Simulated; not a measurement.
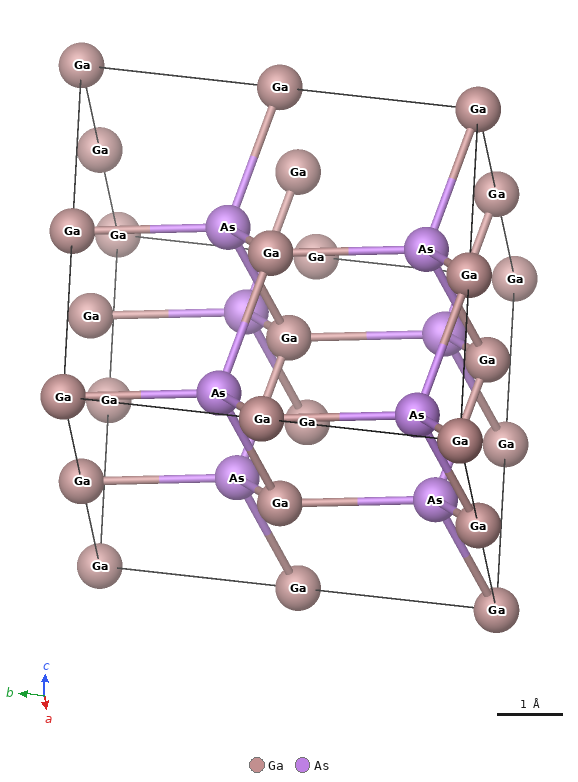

Figure 1. The structure (ball-and-stick view of the cell of the calculation, seen at an oblique angle). Near neighbours in the crystal (not all of them lie inside the picture): Ga has 4 As at 2.43 Å; As has 4 Ga at 2.43 Å.

Run report: GaAs, single-point calculation

System: GaAs (F-43m, 16 atoms in the cell).
Method: DFT LDA, scalar-relativistic, plane waves, PAW, no spin polarisation.

The structure derives from a Materials Project entry. It belongs to a series of runs on one base structure; here: the perfect crystal in a cell of 16 atoms.

Output
```
Engine: dft, x86_64-unknown-linux-gnu
Pseudopotentials: kind: paw
Pseudopotential: Ga, paw, valence charge 13, recommended cutoff 420 eV (normal), Ga.paw
Pseudopotential: As, paw, valence charge 15, recommended cutoff 420 eV (normal), As.paw
Functional definition: SPW92
  exchange = slater_x
  correlation = pw_c
Crystal: 16 atoms, lattice volume = 351.869 Å³
Basis set: ecut = 420 eV, 6855 PW (Γ), exchange–correlation on 108×108×108 points (8 copies of the dense FFT grid, shifted against one another)
Bands: 135, of which v1, the nominal top of the filled ones, is band 112 counted from 1 (111 counted from 0)
Symmetry: 192 space group operations
Space group: F-43m (ITA 216), of the structure as read, at distance tolerance 7.1e-5 Å
k-points: 4 of 27 (time reversal used)
Non-local potential: Ga, projectors of the file, l = 0: 2, l = 1: 2, l = 2: 3, l = 3: 1
Non-local potential: As, projectors of the file, l = 0: 2, l = 1: 2, l = 2: 3, l = 3: 1
PAW form: soft (Blöchl's): semilocal exchange-correlation on the pseudo side does not see the compensation charge
PAW frozen core: Ga, regenerated for the run's functional, and the local potential with it (the file was generated under x = pbe(κ = 0.804, μ = 0.2195149727645171), c = pbe(β = 0.06672455060314922))
PAW frozen core: As, regenerated for the run's functional, and the local potential with it (the file was generated under x = pbe(κ = 0.804, μ = 0.2195149727645171), c = pbe(β = 0.06672455060314922))
PAW one-centre angular grid: Ga, 590 points (default); XC on 64 Gauss nodes
PAW one-centre angular grid: As, 590 points (default); XC on 64 Gauss nodes
Initial density: superposition of atomic densities (neutral atoms: chi_scale 0, normalization atom), corrected by the library's trained network
Initial wavefunctions: pseudopotential atomic-orbital guess
Functional: x = slater, c = lda
SCF iter   1: F=—  HF=-67850.184909 eV  |F-HF|=—  |Δ(HF+E_count)|=         —  Δρ=4.69e-3  dr2=4.43e-2  ethr=1.77e-3  ⟨swp⟩=6.0  Hψ=1796  notcnv=0  defer=1
preconditioner: auto → Resta (q_TF=auto, 2.530 Å⁻¹)  ε∞=3.6  [insulator: Δε(μ)=0.459 eV  Ē_g=14.605 eV  σ=0.020 eV  W_gap=1.00  n_scr=112 (ndim 8)  ℏωp=23.8 eV  f_vac=0.078  D(μ)=0.00/eV (n_scr^D=0)  ε∞_Penn≈3.6]
SCF iter   2: F=—  HF=-67850.162745 eV  |F-HF|=—  |Δ(HF+E_count)|=   2.22e-2  Δρ=2.62e-3  dr2=1.20e-2  ethr=1.98e-5  ⟨swp⟩=3.0  Hψ=1096  notcnv=0  defer=68
SCF iter   3: F=—  HF=-67850.161360 eV  |F-HF|=—  |Δ(HF+E_count)|=   1.39e-3  Δρ=5.12e-4  dr2=8.10e-4  ethr=5.34e-6  ⟨swp⟩=3.0  Hψ=773  notcnv=0  defer=68
SCF iter   4: F=—  HF=-67850.161338 eV  |F-HF|=—  |Δ(HF+E_count)|=   2.19e-5  Δρ=1.80e-4  dr2=1.25e-4  ethr=3.62e-7  ⟨swp⟩=2.0  Hψ=918  notcnv=0  defer=68
SCF iter   5: F=—  HF=-67850.161198 eV  |F-HF|=—  |Δ(HF+E_count)|=   1.40e-4  Δρ=9.12e-5  dr2=2.92e-5  ethr=5.57e-8  ⟨swp⟩=2.0  Hψ=760  notcnv=0  defer=68
SCF iter   6: F=—  HF=-67850.161187 eV  |F-HF|=—  |Δ(HF+E_count)|=   1.14e-5  Δρ=1.75e-5  dr2=1.23e-6  ethr=1.30e-8  ⟨swp⟩=2.0  Hψ=760  notcnv=0  defer=68
SCF iter   7: F=-67850.161186 eV  HF=-67850.161186 eV  |F-HF|=3.49e-8  |Δ(HF+E_count)|=   2.29e-7  Δρ=4.53e-6  dr2=6.73e-8  ethr=4.46e-11  ⟨swp⟩=11.2  Hψ=4165  notcnv=0
SCF 1 converged in 7 iterations: F = -67850.161186 eV  dr2 = 6.73e-8
  greatest PAW one-centre occupation: 0.999 electrons in one spin orbital (limit 2), on the As atom at site 15 (counted from 0), in its partial waves of l = 2
```

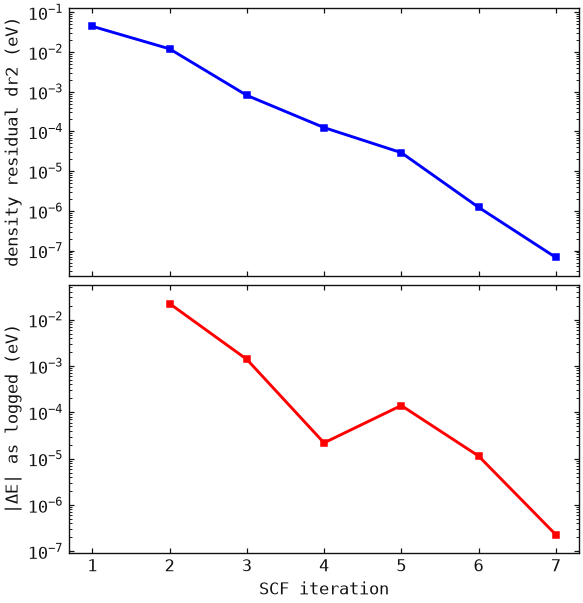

Figure 2. Convergence of the self-consistent field: density residual dr2 and size of the energy change against the SCF iteration. The residual falls at every step.

```
SCF converged after 7 iterations
Free energy (F): -67850.161186 eV
Harris-Foulkes:  -67850.161186 eV  (|F-HF|=3.49e-8)
Internal energy: -67850.161186 eV  (E = F + TS)
E sigma→0 (E₀):  -67850.161186 eV
Fermi energy:    8.489765 eV
--- Per-component energies (eV) ---
  E_band       = -2518.219614
  E_kinetic    = 1768.076268
  E_local      = -31105.068680  (includes V_loc(G=0)·N_el)
  E_nonlocal   = -1907.712773
  E_hartree    = 15668.763697
  E_xc         = -1186.271592
  E_vxc        = -1110.954086  (∫ρ·V_xc dr)
  E_paw        = -29334.677798  (= ΣΔE_a)
  E_vpaw       = -1500.096480  (= ΣTr[D̂ρ^β])
  E_aug_tail   = -0.000853  (compensation charges beyond the density's cutoff)
  E_ewald      = -21783.699134
  E_core_change = 30.429680  (= ΣΔE_core)
  E_smearing   = -0.000000  (= −TS)
  E_closure    = -0.000000  (closes the sum)
  Σ components = -67850.161186   (vs F -67850.161186, Δ=0.00e0)
--- Forces (eV/Å), atoms counted from 1 ---
  atom   1  Ga     0.00000000     0.00000000    -0.00000000
  atom   2  Ga     0.00000000     0.00000000    -0.00000000
  atom   3  Ga     0.00000000     0.00000000    -0.00000000
  atom   4  Ga     0.00000000     0.00000000    -0.00000000
  atom   5  Ga     0.00000000     0.00000000    -0.00000000
  atom   6  Ga     0.00000000    -0.00000000    -0.00000000
  atom   7  Ga     0.00000000     0.00000000    -0.00000000
  atom   8  Ga     0.00000000     0.00000000     0.00000000
  atom   9  As    -0.00000000    -0.00000000     0.00000000
  atom  10  As    -0.00000000    -0.00000000     0.00000000
  atom  11  As    -0.00000000     0.00000000    -0.00000000
  atom  12  As    -0.00000000     0.00000000    -0.00000000
  atom  13  As    -0.00000000    -0.00000000    -0.00000000
  atom  14  As    -0.00000000    -0.00000000     0.00000000
  atom  15  As    -0.00000000    -0.00000000    -0.00000000
  atom  16  As    -0.00000000     0.00000000     0.00000000
  max |Σ_I F_I| component: 1.26e-15 eV/Å
--- Stress (GPa, compression-positive) ---
       -0.046705       0.000000      -0.000000
       -0.000000      -0.046705      -0.000000
       -0.000000       0.000000      -0.046705
  P = ⅓ Tr σ = -0.0467 GPa (-0.467 kbar)
--- Band table (eV) ---
  k-point 0: bands = ["-27.0682", "-27.0682", "-27.0682", "-27.0672", "-27.0672", "-27.0672", "-27.0669", "-27.0669", "-27.0669", "-27.0669", "-27.0663", "-27.0663", "-27.0663", "-27.0663", "-27.0663", "-27.0663", "-27.0663", "-27.0663", "-27.0652", "-27.0652", "-27.0652", "-27.0652", "-27.0652", "-27.0652", "-27.0567", "-27.0567", "-27.0567", "-27.0562", "-27.0562", "-27.0559", "-27.0559", "-27.0559", "-27.0559", "-27.0559", "-27.0559", "-27.0559", "-27.0559", "-27.0551", "-27.0551", "-27.0551", "-6.8354", "-6.8354", "-6.8354", "-6.8021", "-6.8021", "-6.8021", "-6.8021", "-6.7141", "-6.7141", "-6.7141", "-6.6931", "-6.6931", "-6.6931", "-6.6931", "-6.6931", "-6.6931", "-6.6931", "-6.6931", "-6.6604", "-6.6604", "-6.6604", "-6.6604", "-6.6604", "-6.6604", "-6.6585", "-6.6585", "-6.6585", "-6.6297", "-6.6297", "-6.6256", "-6.6256", "-6.6256", "-6.6256", "-6.6256", "-6.6256", "-6.6256", "-6.6256", "-6.6165", "-6.6165", "-6.6165", "-4.7308", "-2.8880", "-2.8880", "-2.8880", "-2.8880", "-2.1177", "-2.1177", "-2.1177", "1.2439", "1.2439", "1.2439", "1.4058", "1.4058", "1.4058", "1.4058", "5.4662", "5.4662", "5.4662", "5.4662", "5.4662", "5.4662", "7.0620", "7.0620", "7.0620", "7.0620", "7.0620", "7.0620", "7.0620", "7.0620", "8.2485", "8.2485", "8.2485", "8.7302", "9.1651", "9.1651", "9.1651", "9.1651", "9.5416", "9.5416", "9.5416", "9.7858", "9.7858", "9.7858", "11.9352", "11.9352", "11.9352", "12.8473", "12.8473", "12.8473", "12.8473", "12.8473", "12.8473", "12.8473", "12.8473", "15.6737"]
  k-point 1: bands = ["-27.0678", "-27.0678", "-27.0678", "-27.0671", "-27.0670", "-27.0670", "-27.0670", "-27.0670", "-27.0670", "-27.0670", "-27.0665", "-27.0665", "-27.0662", "-27.0662", "-27.0662", "-27.0660", "-27.0660", "-27.0660", "-27.0656", "-27.0656", "-27.0656", "-27.0654", "-27.0654", "-27.0654", "-27.0565", "-27.0565", "-27.0565", "-27.0561", "-27.0561", "-27.0561", "-27.0561", "-27.0561", "-27.0560", "-27.0560", "-27.0557", "-27.0557", "-27.0557", "-27.0553", "-27.0553", "-27.0553", "-6.8240", "-6.8240", "-6.8240", "-6.8065", "-6.8065", "-6.8065", "-6.7828", "-6.7393", "-6.7076", "-6.7076", "-6.6970", "-6.6970", "-6.6887", "-6.6887", "-6.6887", "-6.6842", "-6.6842", "-6.6842", "-6.6725", "-6.6725", "-6.6725", "-6.6676", "-6.6676", "-6.6676", "-6.6494", "-6.6494", "-6.6494", "-6.6340", "-6.6340", "-6.6340", "-6.6299", "-6.6299", "-6.6281", "-6.6281", "-6.6243", "-6.6243", "-6.6243", "-6.6199", "-6.6199", "-6.6199", "-4.3984", "-3.5376", "-2.7542", "-2.7542", "-2.7542", "-2.3870", "-2.3870", "-2.3870", "1.6737", "1.6737", "1.6737", "1.6741", "1.6741", "1.6741", "2.7141", "4.8341", "4.8341", "4.8341", "5.4567", "5.5002", "5.5002", "5.5002", "5.7750", "5.7750", "5.7750", "6.5424", "6.5424", "6.5424", "7.2837", "7.2837", "7.8495", "7.8495", "9.3877", "9.8383", "9.9672", "9.9672", "9.9672", "10.5106", "10.5106", "10.5106", "11.5076", "11.5076", "11.5076", "12.5003", "12.5003", "12.6645", "12.6645", "12.6645", "12.9034", "12.9171", "12.9171", "14.0213", "14.0213", "14.0213", "15.2690"]
  k-point 2: bands = ["-27.0679", "-27.0675", "-27.0675", "-27.0675", "-27.0668", "-27.0668", "-27.0668", "-27.0668", "-27.0667", "-27.0667", "-27.0664", "-27.0664", "-27.0664", "-27.0664", "-27.0662", "-27.0662", "-27.0662", "-27.0662", "-27.0659", "-27.0659", "-27.0657", "-27.0657", "-27.0652", "-27.0652", "-27.0566", "-27.0565", "-27.0565", "-27.0563", "-27.0559", "-27.0559", "-27.0559", "-27.0559", "-27.0559", "-27.0559", "-27.0559", "-27.0559", "-27.0559", "-27.0554", "-27.0553", "-27.0553", "-6.8254", "-6.8254", "-6.8111", "-6.7993", "-6.7993", "-6.7993", "-6.7993", "-6.7524", "-6.7012", "-6.7012", "-6.6901", "-6.6901", "-6.6901", "-6.6901", "-6.6884", "-6.6884", "-6.6884", "-6.6884", "-6.6749", "-6.6749", "-6.6743", "-6.6743", "-6.6658", "-6.6658", "-6.6504", "-6.6458", "-6.6458", "-6.6356", "-6.6303", "-6.6303", "-6.6303", "-6.6303", "-6.6286", "-6.6286", "-6.6286", "-6.6286", "-6.6264", "-6.6226", "-6.6226", "-6.6198", "-4.2879", "-3.1134", "-2.9926", "-2.9926", "-2.9926", "-2.9926", "-2.0699", "-2.0699", "1.3861", "1.3861", "2.1087", "2.1087", "2.1087", "2.1087", "2.7650", "4.7620", "4.7620", "4.9024", "4.9024", "5.2922", "5.2922", "5.2922", "5.2922", "5.4742", "5.9326", "5.9326", "6.9984", "6.9984", "6.9984", "6.9984", "7.1878", "7.1878", "9.6820", "10.6713", "10.6713", "10.6713", "10.6713", "10.7016", "10.7861", "11.3270", "11.4203", "11.4203", "11.6557", "11.6557", "12.9152", "12.9152", "12.9152", "12.9152", "13.5337", "13.5337", "13.5527", "13.5527", "13.5527", "13.5527", "15.3652"]
  k-point 3: bands = ["-27.0674", "-27.0674", "-27.0673", "-27.0673", "-27.0671", "-27.0671", "-27.0668", "-27.0668", "-27.0667", "-27.0665", "-27.0665", "-27.0665", "-27.0663", "-27.0663", "-27.0662", "-27.0662", "-27.0661", "-27.0661", "-27.0660", "-27.0657", "-27.0657", "-27.0657", "-27.0655", "-27.0655", "-27.0563", "-27.0563", "-27.0563", "-27.0563", "-27.0562", "-27.0562", "-27.0562", "-27.0562", "-27.0559", "-27.0557", "-27.0557", "-27.0556", "-27.0556", "-27.0556", "-27.0556", "-27.0556", "-6.8163", "-6.8160", "-6.8160", "-6.8079", "-6.8079", "-6.7859", "-6.7859", "-6.7689", "-6.7001", "-6.6966", "-6.6918", "-6.6918", "-6.6891", "-6.6891", "-6.6845", "-6.6845", "-6.6839", "-6.6839", "-6.6816", "-6.6773", "-6.6773", "-6.6733", "-6.6721", "-6.6721", "-6.6413", "-6.6413", "-6.6389", "-6.6388", "-6.6388", "-6.6385", "-6.6385", "-6.6330", "-6.6278", "-6.6266", "-6.6263", "-6.6263", "-6.6238", "-6.6238", "-6.6236", "-6.6236", "-3.8828", "-3.5915", "-3.5915", "-2.8481", "-2.8481", "-2.3160", "-2.3148", "-2.3148", "1.5787", "1.5787", "1.6198", "2.3000", "2.3000", "3.3874", "3.3874", "4.0248", "4.1069", "4.4339", "4.4339", "4.8976", "4.8976", "5.6818", "5.6818", "6.0542", "6.1073", "6.1073", "6.2140", "6.3027", "6.3027", "6.6124", "6.6124", "7.6998", "10.3774", "10.6801", "10.6801", "10.8184", "11.6403", "11.6403", "11.8351", "11.8351", "11.9983", "11.9983", "12.0642", "12.0642", "12.5189", "12.5189", "12.6893", "12.8042", "13.2646", "13.2646", "13.8396", "13.8396", "13.8634", "14.1380", "14.3393"]
```

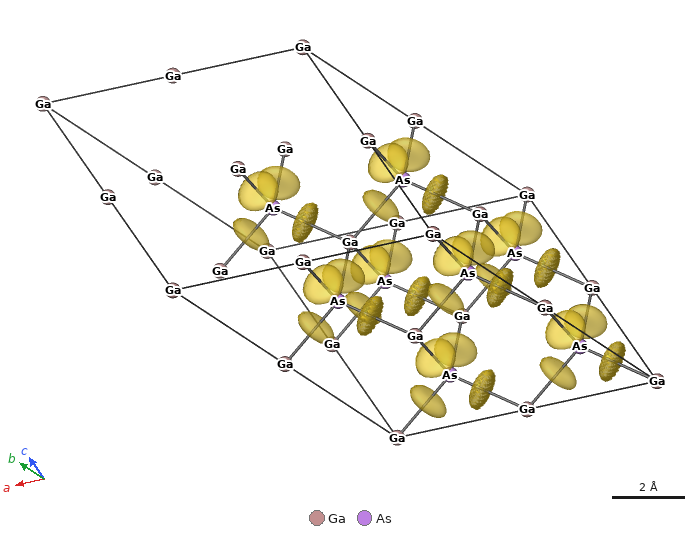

Figure 3. Isosurface of the electron localisation function at 0.7 (yellow), seen at an oblique angle. Core shells and regions of very low density are left out. Sticks mark near contacts. The outline is the calculation cell. Along the contacts the grid gives the following. Ga–As (2.43 Å): the ELF peaks at about 0.80 between the atoms, which marks localised, shared-pair bonding. The plotted fields are those of the smooth pseudo-waves, so they aren't physical inside the PAW spheres.

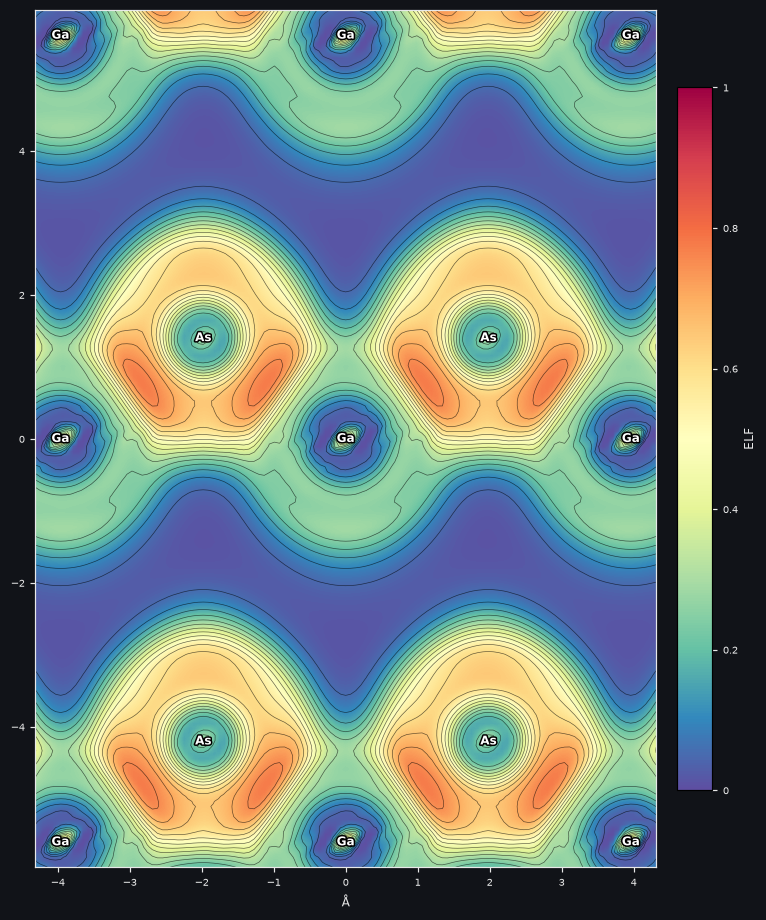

Figure 4. ELF on the (11̄0) plane of the calculation cell. The section cuts through Ga and As sites. The strong features right at Ga lie inside the PAW spheres (semicore, d or f shells) and say nothing about bonding.

The run was set up as follows.

Input file
```yaml
crystal:
  lattice:
    - [0.0, 5.6033815718, -5.6033815718]
    - [5.6033815718, 5.6033815718, 0.0]
    - [5.6033815718, 0.0, -5.6033815718]
  atoms:
    - { symbol: Ga, position: [0.5, 0.0, 0.5] }
    - { symbol: Ga, position: [0.5, 0.5, 0.5] }
    - { symbol: Ga, position: [0.0, 0.0, 0.5] }
    - { symbol: Ga, position: [0.0, 0.5, 0.5] }
    - { symbol: Ga, position: [0.5, 0.0, 0.0] }
    - { symbol: Ga, position: [0.5, 0.5, 0.0] }
    - { symbol: Ga, position: [0.0, 0.0, 0.0] }
    - { symbol: Ga, position: [0.0, 0.5, 0.0] }
    - { symbol: As, position: [0.125, 0.125, 0.125] }
    - { symbol: As, position: [0.125, 0.625, 0.125] }
    - { symbol: As, position: [0.625, 0.125, 0.125] }
    - { symbol: As, position: [0.625, 0.625, 0.125] }
    - { symbol: As, position: [0.125, 0.125, 0.625] }
    - { symbol: As, position: [0.125, 0.625, 0.625] }
    - { symbol: As, position: [0.625, 0.125, 0.625] }
    - { symbol: As, position: [0.625, 0.625, 0.625] }
basis:
  ecutwfc: 420
  xc_grid: 2
kpoints:
  mp_grid: { grid: [3, 3, 3], shift: [0.0, 0.0, 0.0] }
hamiltonian:
  xc: lda
scf:
  occupations: { method: gaussian, width: 0.02 }
output:
  forces: true
  stress: true
  eigenvalues: true
  write_density: true
  write_potential: true
  elf: true
  volumetric_format: npy
```

Run as:
```bash
dft run input.yaml --threads 4 --pin off --max-ram 8192MiB --backend cpu --events-out ev --progress --plain --runs-dir out
```

Results in brief

| quantity | value |
| --- | --- |
| outcome | converged |
| space group (tolerance 0.01 Å) | F-43m (216) |
| electrons treated | 224 |
| free energy | −67850.1612 eV |
| Fermi energy | 8.490 eV |
| gap on the k-point mesh | 0.48 eV |
| pressure | −0.05 GPa |
| largest force (length of the vector) | under 0.001 eV/Å |
| hardware | 4 threads of Intel Xeon @ 2.10GHz (Emerald Rapids), 189 GiB of memory available, shared host |
| wall time | 12 s (CPU time 35 s) |
| peak memory | 1.1 GiB |
